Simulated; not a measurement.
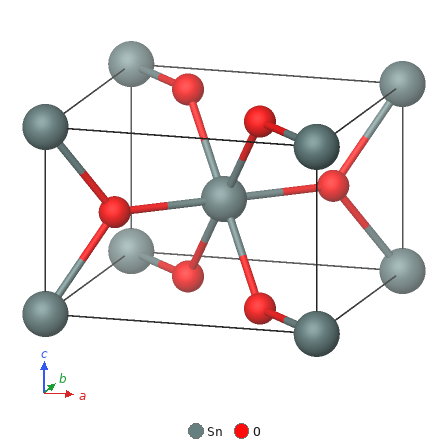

System: SnO₂, space group P4_2/mnm (No. 136). The picture shows the conventional cell.

Input file:
```
crystal:
  lattice:
    - [-3.1904942992, 3.3391202421, 3.3391197003]
    - [3.1904942992, -3.3391202421, 3.3391197003]
    - [3.1904942992, 3.3391202421, -3.3391197003]
  atoms:
    - { symbol: Sn, position: [0.9999983459, 0.2499983459, 0.75] }
    - { symbol: Sn, position: [1.6541e-06, 0.7500016541, 0.25] }
    - { symbol: Sn, position: [0.5, 0.5, 0.5] }
    - { symbol: Sn, position: [0.5, 0.0, 0.0] }
    - { symbol: O, position: [0.1939318135, 0.1939333447, 0.5000015312] }
    - { symbol: O, position: [0.6939344389, 0.7500026921, 0.9439317468] }
    - { symbol: O, position: [0.1939318135, 0.6939302823, 0.9999984688] }
    - { symbol: O, position: [0.3060709452, 0.7500026921, 0.5560682532] }
    - { symbol: O, position: [0.6939290548, 0.2499973079, 0.4439317468] }
    - { symbol: O, position: [0.3060655611, 0.2499973079, 0.0560682532] }
    - { symbol: O, position: [0.8060681865, 0.3060697177, 1.5312e-06] }
    - { symbol: O, position: [0.8060681865, 0.8060666553, 0.4999984688] }
basis:
  ecutwfc: 420
kpoints:
  mp_grid: { grid: [6, 6, 6] }
hamiltonian:
  xc: lda
scf:
  occupations: { method: fixed }
output:
  eigenvalues: true
phonons:
  method: dfpt
  dielectric: true
  rigid_motions: translations
```

Launched with:
```bash
dft run input.yaml --threads 4 --pin off --max-ram 12288MiB --backend cpu --events-out ev --progress --plain --runs-dir out
```

How it was computed, with an electronic-structure code: infrared-active and silent optical phonons at the zone centre of an insulator with atoms at rest in the given cell, intensity summed over the level, zero macroscopic field, imaginary frequencies are negative, field response on a mesh refined by the program; PAW. Level: LDA, no spin polarisation.

- wave cutoff: 420 eV
- k mesh: 6×6×6
- occupations: fixed
- pressure: 0 GPa

Describe the result: the infrared spectrum of the zone-centre phonons.

The strongest infrared line is at 596.8 cm⁻¹, followed by 460.4 (85 % of it), 223.9 (44 % of it) and 280.7 (10 % of it).

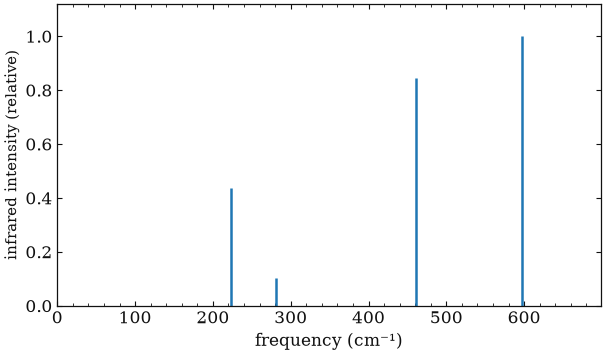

The spectrum is scaled to its strongest line. These are zero-field (TO) frequencies; inactive modes don't show.

Limits of the calculation: structure snapped to symmetry.

Time and hardware: the LDA phonon run behind this took 12 min (wall time) on 4 threads of Intel Xeon at 2.5 GHz (Skylake/Cascade Lake), with a peak memory of 4.2 GiB. The host was shared, so the time is rough. The program was a development build.
